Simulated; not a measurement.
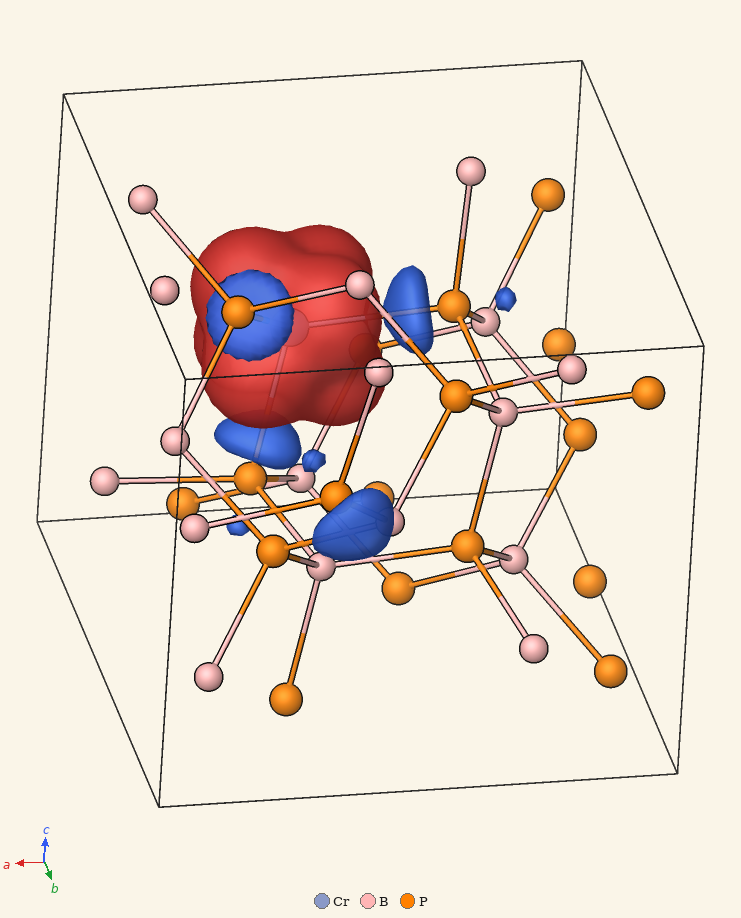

CrB17P18 (cell charge +1, with a compensating background) (cell with a defect). Isosurfaces of the spin density at +0.02 (red) and −0.02 e/Å³ (blue), seen at an oblique angle. Sticks mark near contacts.

Spin-polarised.

Theory: DFT PBE, scalar-relativistic, plane waves, PAW.

Core electrons are frozen (PAW), and the valence fields are smoothed inside the atomic spheres.

Which atoms carry the moments, and with what signs?

Answer. The largest spin moments sit on Cr: +1.7 μB in one cell of 36 atoms: a single local moment. The cell of the calculation (36 atoms) carries 2.0 μB of net spin moment.

Time and hardware: the PBE relaxation behind this took 66 s of wall time on 4 threads of Intel Xeon Platinum 8259CL (Skylake/Cascade Lake). Shared host; development build.
